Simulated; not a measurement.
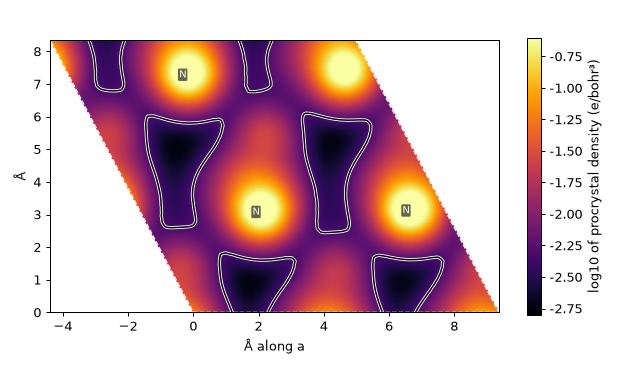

Procrystal electron density of P$_{16}$N$_{17}$O$_{16}$ in space group P1, computed on the section y = 0.729 (parallel to a and c; the dashed line is one cell). It is the sum of the densities of spherically averaged neutral Hartree-Fock atoms, not a self-consistent density. The black line is the 0.005 e/bohr³ contour that bounds the voids. The usual level for crystal voids is 0.002 e/bohr³; this crystal has almost no region below it, so a higher level is used, which marks the interstitial space of lowest density.

Origin of the cell: coordinates from a relaxation in a fixed cell with DFT PBE, scalar-relativistic, plane waves, PAW.

```cif
data_structure
_symmetry_space_group_name_H-M 'P 1'
_symmetry_Int_Tables_number 1
_cell_length_a 9.3658
_cell_length_b 9.4344
_cell_length_c 9.4344
_cell_angle_alpha 90.078
_cell_angle_beta 117.737
_cell_angle_gamma 117.737
_cell_volume 627.27
loop_
_atom_site_label
_atom_site_type_symbol
_atom_site_fract_x
_atom_site_fract_y
_atom_site_fract_z
_atom_site_occupancy
P1 P 0.99942 0.35974 0.99806 1
P2 P 0.49957 0.36646 0.00579 1
P3 P 0.99857 0.37247 0.50008 1
P4 P 0.49923 0.36436 0.50376 1
P5 P 0.99936 0.85778 0.01054 1
P6 P 0.50090 0.86611 0.00580 1
P7 P 0.00244 0.87151 0.51332 1
P8 P 0.50086 0.86433 0.50367 1
P9 P 0.25230 0.00522 0.37185 1
P10 P 0.74891 0.01031 0.36424 1
P11 P 0.24797 0.00462 0.87194 1
P12 P 0.74732 0.99635 0.86231 1
P13 P 0.25289 0.50728 0.36040 1
P14 P 0.75165 0.51423 0.36637 1
P15 P 0.24826 0.50533 0.85873 1
P16 P 0.75083 0.49961 0.86554 1
N1 N 0.13963 0.38293 0.18444 1
N2 N 0.62768 0.38094 0.19335 1
N3 N 0.13006 0.37747 0.68299 1
N4 N 0.62302 0.37084 0.68927 1
N5 N 0.11708 0.86857 0.19937 1
N6 N 0.62635 0.87485 0.19235 1
N7 N 0.11328 0.86942 0.69862 1
N8 N 0.62276 0.86595 0.68742 1
N9 N 0.37846 0.18925 0.37377 1
N10 N 0.85552 0.19812 0.36721 1
N11 N 0.37234 0.18984 0.87720 1
N12 N 0.88120 0.18165 0.87445 1
N13 N 0.37815 0.69285 0.36872 1
N14 N 0.87138 0.70140 0.37397 1
N15 N 0.37421 0.69283 0.87236 1
N16 N 0.88791 0.68474 0.88103 1
O1 O 0.37161 0.43928 0.49597 1
O2 O 0.88591 0.45893 0.50339 1
O3 O 0.37211 0.44211 0.99513 1
O4 O 0.86623 0.42526 0.99452 1
O5 O 0.37832 0.93983 0.50274 1
O6 O 0.88509 0.95839 0.50311 1
O7 O 0.37730 0.94254 0.00335 1
O8 O 0.85542 0.91624 0.98728 1
O9 O 0.11926 0.49890 0.42769 1
O10 O 0.62383 0.50171 0.44176 1
O11 O 0.11153 0.49213 0.92422 1
O12 O 0.62503 0.49726 0.93977 1
O13 O 0.14891 0.00570 0.46894 1
O14 O 0.62410 0.00106 0.44144 1
O15 O 0.12942 0.99959 0.95549 1
O16 O 0.62365 0.99773 0.93801 1
N17 N 0.00277 0.12095 0.24826 1
```

Q: What share of the cell is void by this measure?

A: The voids take about 13 % of the cell (80 Å³ of 627.3 Å³) and are bounded by about 250 Å² of surface per cell.

Q: Are the voids connected in the whole crystal?

A: Where they connect, they form a three-dimensional network.

Q: How low does the density fall, and where?

A: To about 0.0018 e/bohr³ near 0.23, 0.73, 0.60 (fractional), 2.2 Å from the nearest nucleus.

Q: At what density do the voids first join through the crystal?

A: At about 0.0032 e/bohr³, as one-dimensional channels along [111].

The PBE relaxation behind this (49 atoms in its input) took 4.2 min of wall time on 4 threads (processor not recorded). The command was `dft run input.yaml --threads 4 --pin off --max-ram 6144MiB --backend cpu --events-out ev --progress --plain --runs-dir out`. The program was a development build.
